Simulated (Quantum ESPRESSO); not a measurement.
# Run report: GaSb, single-point calculation

- system: GaSb (Immm, 2 atoms in the cell)
- method: Kohn-Sham DFT of a periodic cell, PBEsol, GBRV 1.5 PBEsol, no spin polarisation (Quantum ESPRESSO 7.5)

The structure derives from a Materials Project entry.

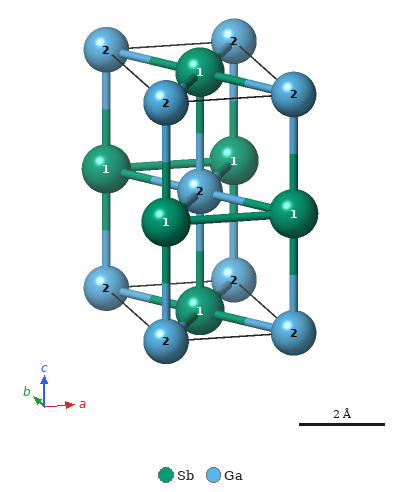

*The input geometry (ball-and-stick view of the cell 2 times as large as that of the calculation, set on its symmetry axes, seen slightly off an axis; atoms are numbered from 1 in the order of the input). An atom can appear more than once, as a periodic image.*

### Input file
```
&CONTROL
  calculation = 'scf'
  prefix = 'pwscf'
  outdir = './tmp'
  pseudo_dir = './pseudo'
  tstress = .true.
  disk_io = 'nowf'
/
&SYSTEM
  ibrav = 0
  nat = 2
  ntyp = 2
  ecutwfc = 56
  ecutrho = 448
  nbnd = 25
  occupations = 'smearing'
  smearing = 'fd'
  degauss = 0.00367493
/
&ELECTRONS
  conv_thr = 4d-10
  electron_maxstep = 120
  mixing_beta = 0.5
/
ATOMIC_SPECIES
Sb   121.7600 sb_pbesol_v1.4.uspp.F.UPF
Ga    69.7230 ga_pbesol_v1.4.uspp.F.UPF
CELL_PARAMETERS angstrom
  -1.5559010000    2.6750030000    2.8933130000
   1.5559010000   -2.6750030000    2.8933130000
   1.5559010000    2.6750030000   -2.8933130000
ATOMIC_POSITIONS crystal
Sb     0.5000000000    0.5000000000    0.0000000000
Ga     0.0000000000    0.0000000000    0.0000000000
K_POINTS automatic
10 10 10 0 0 0
```

Run on 2 threads of Intel Xeon (Granite Rapids), 16 GiB of memory available, shared host.

Launched with:
```bash
OMP_NUM_THREADS=1 mpirun -n 2 pw.x -nk 2 -in pw.in > pw.out
```

### The program's output
```
This program is part of the open-source Quantum ESPRESSO suite
     for quantum simulation of materials; please cite
         "P. Giannozzi et al., J. Phys.:Condens. Matter 21 395502 (2009);
         "P. Giannozzi et al., J. Phys.:Condens. Matter 29 465901 (2017);
         "P. Giannozzi et al., J. Chem. Phys. 152 154105 (2020);
          URL
     in publications or presentations arising from this work. More details at

     Message from routine setup:
     using ibrav=0 with symmetry is DISCOURAGED, use correct ibrav instead

     K-points division:     npool     =       2
     Subspace diagonalization in iterative solution of the eigenvalue problem:
     a serial algorithm will be used

     G-vector sticks info
     --------------------
     sticks:   dense  smooth     PW     G-vecs:    dense   smooth      PW
     Sum        2267    1137    403                51981    18357    3825

     Using Slab Decomposition

     bravais-lattice index     =            0
     lattice parameter (alat)  =       8.0058  a.u.
     unit-cell volume          =     325.0560 (a.u.)^3
     number of atoms/cell      =            2
     number of atomic types    =            2
     number of electrons       =        34.00
     number of Kohn-Sham states=           25
     kinetic-energy cutoff     =      56.0000  Ry
     charge density cutoff     =     448.0000  Ry
     scf convergence threshold =      4.0E-10
     mixing beta               =       0.5000
     number of iterations used =            8  plain     mixing
     Exchange-correlation= SLA  PW   PSX  PSC
                           (   1   4  10   8   0   0   0)

     celldm(1)=   8.005779  celldm(2)=   0.000000  celldm(3)=   0.000000
     celldm(4)=   0.000000  celldm(5)=   0.000000  celldm(6)=   0.000000

     crystal axes: (cart. coord. in units of alat)
               a(1) = (  -0.367263   0.631422   0.682953 )
               a(2) = (   0.367263  -0.631422   0.682953 )
               a(3) = (   0.367263   0.631422  -0.682953 )

     reciprocal axes: (cart. coord. in units 2 pi/alat)
               b(1) = (  0.000000  0.791864  0.732115 )
               b(2) = (  1.361422 -0.000000  0.732115 )
               b(3) = (  1.361422  0.791864  0.000000 )

     PseudoPot. # 1 for Sb read from file:
     sb_pbesol_v1.4.uspp.F.UPF
     Pseudo is Ultrasoft + core correction, Zval = 15.0
     Generated by new atomic code, or converted to UPF format
     Using radial grid of  891 points,  6 beta functions with:
                l(1) =   0
                l(2) =   0
                l(3) =   1
                l(4) =   1
                l(5) =   2
                l(6) =   2
     Q(r) pseudized with  8 coefficients,  rinner =    1.350   1.350   1.350
                                                       1.350   1.350

     PseudoPot. # 2 for Ga read from file:
     ga_pbesol_v1.4.uspp.F.UPF
     Pseudo is Ultrasoft + core correction, Zval = 19.0
     Generated by new atomic code, or converted to UPF format
     Using radial grid of  871 points,  6 beta functions with:
                l(1) =   0
                l(2) =   0
                l(3) =   1
                l(4) =   1
                l(5) =   2
                l(6) =   2
     Q(r) pseudized with  8 coefficients,  rinner =    1.250   1.250   1.250
                                                       1.250   1.250

     atomic species   valence    mass     pseudopotential
     Sb               15.00   121.76000     Sb( 1.00)
     Ga               19.00    69.72300     Ga( 1.00)

      8 Sym. Ops., with inversion, found

   Cartesian axes

     site n.     atom                  positions (alat units)
         1        Sb     tau(   1) = (   0.0000000   0.0000000   0.6829528  )
         2        Ga     tau(   2) = (   0.0000000   0.0000000   0.0000000  )

     number of k points=   171  Fermi-Dirac smearing, width (Ry)=  0.0037

     Number of k-points >= 100: set verbosity='high' to print them.

     Dense  grid:    51981 G-vectors     FFT dimensions: (  54,  54,  54)

     Smooth grid:    18357 G-vectors     FFT dimensions: (  40,  40,  40)

     Initial potential from superposition of free atoms

     starting charge      32.0000, renormalised to      34.0000
     Starting wfcs are   21 randomized atomic wfcs +    4 random wfcs

     Self-consistent Calculation

     iteration #  1     ecut=    56.00 Ry     beta= 0.50
     Davidson diagonalization with overlap
     ethr =  1.00E-02,  avg # of iterations =  6.1

     total energy              =    -579.36453993 Ry
     estimated scf accuracy    <      33.55812964 Ry

     iteration #  2     ecut=    56.00 Ry     beta= 0.50
     Davidson diagonalization with overlap
     ethr =  1.00E-02,  avg # of iterations =  3.0

     total energy              =    -598.38540814 Ry
     estimated scf accuracy    <      21.66221809 Ry

     iteration #  3     ecut=    56.00 Ry     beta= 0.50
     Davidson diagonalization with overlap
     ethr =  1.00E-02,  avg # of iterations =  2.0

     total energy              =    -599.88952466 Ry
     estimated scf accuracy    <       2.69953590 Ry

     iteration #  4     ecut=    56.00 Ry     beta= 0.50
     Davidson diagonalization with overlap
     ethr =  7.94E-03,  avg # of iterations =  1.0

     total energy              =    -599.39232888 Ry
     estimated scf accuracy    <       0.99014398 Ry

     iteration #  5     ecut=    56.00 Ry     beta= 0.50
     Davidson diagonalization with overlap
     ethr =  2.91E-03,  avg # of iterations =  2.1

     total energy              =    -599.60666615 Ry
     estimated scf accuracy    <       0.00836683 Ry

     iteration #  6     ecut=    56.00 Ry     beta= 0.50
     Davidson diagonalization with overlap
     ethr =  2.46E-05,  avg # of iterations =  5.7

     total energy              =    -599.57093954 Ry
     estimated scf accuracy    <       0.07714187 Ry

     iteration #  7     ecut=    56.00 Ry     beta= 0.50
     Davidson diagonalization with overlap
     ethr =  2.46E-05,  avg # of iterations =  3.1

     total energy              =    -599.59089289 Ry
     estimated scf accuracy    <       0.00110201 Ry

     iteration #  8     ecut=    56.00 Ry     beta= 0.50
     Davidson diagonalization with overlap
     ethr =  3.24E-06,  avg # of iterations =  2.8

     total energy              =    -599.59107991 Ry
     estimated scf accuracy    <       0.00001458 Ry

     iteration #  9     ecut=    56.00 Ry     beta= 0.50
     Davidson diagonalization with overlap
     ethr =  4.29E-08,  avg # of iterations =  3.8

     total energy              =    -599.59108612 Ry
     estimated scf accuracy    <       0.00000103 Ry

     iteration # 10     ecut=    56.00 Ry     beta= 0.50
     Davidson diagonalization with overlap
     ethr =  3.03E-09,  avg # of iterations =  2.5

     total energy              =    -599.59108655 Ry
     estimated scf accuracy    <       0.00000029 Ry

     iteration # 11     ecut=    56.00 Ry     beta= 0.50
     Davidson diagonalization with overlap
     ethr =  8.44E-10,  avg # of iterations =  2.0

     total energy              =    -599.59108658 Ry
     estimated scf accuracy    <       0.00000001 Ry

     iteration # 12     ecut=    56.00 Ry     beta= 0.50
     Davidson diagonalization with overlap
     ethr =  3.22E-11,  avg # of iterations =  2.0

     total energy              =    -599.59108659 Ry
     estimated scf accuracy    <          1.3E-09 Ry

     iteration # 13     ecut=    56.00 Ry     beta= 0.50
     Davidson diagonalization with overlap
     ethr =  3.86E-12,  avg # of iterations =  2.6

     End of self-consistent calculation

     Number of k-points >= 100: set verbosity='high' to print the bands.

     the Fermi energy is    10.4453 ev

!    total energy              =    -599.59108659 Ry
     estimated scf accuracy    <          2.6E-11 Ry
     smearing contrib. (-TS)   =      -0.00040505 Ry
     internal energy E=F+TS    =    -599.59068154 Ry

     The total energy is F=E-TS. E is the sum of the following terms:
     one-electron contribution =    -437.39694571 Ry
     hartree contribution      =     234.60846719 Ry
     xc contribution           =     -91.51697749 Ry
     ewald contribution        =    -305.28522553 Ry

     convergence has been achieved in  13 iterations

     Computing stress (Cartesian axis) and pressure

          total   stress  (Ry/bohr**3)                   (kbar)     P=      -30.60
  -0.00013867   0.00000000  -0.00000000          -20.40        0.00       -0.00
   0.00000000  -0.00022784  -0.00000000            0.00      -33.52       -0.00
   0.00000000   0.00000000  -0.00025753            0.00        0.00      -37.88

=------------------------------------------------------------------------------=
   JOB DONE.
=------------------------------------------------------------------------------=
```

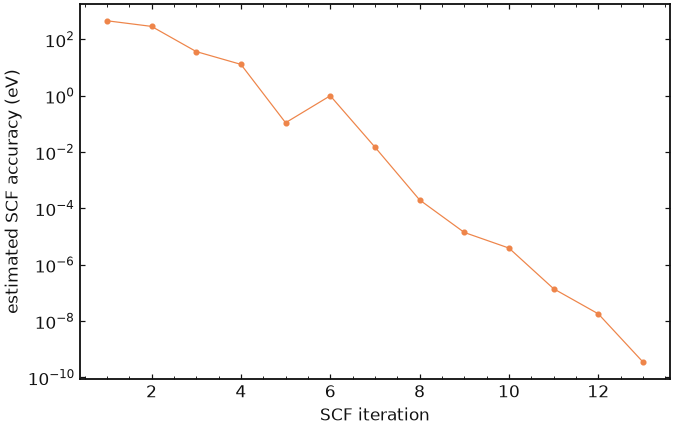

*Convergence of the self-consistent field: estimated SCF accuracy against the iteration.*

The field takes 13 iterations in all.

### Key numbers

- outcome: converged
- space group (tolerance 0.01 Å): Immm (71)
- electrons treated: 34
- free energy: −8157.8523 eV
- Fermi energy: 10.445 eV
- gap on the k-point mesh: none (metallic)
- pressure: −3.06 GPa
- wall time: 67 s (CPU time 2.2 min)
- peak memory: 0.44 GiB
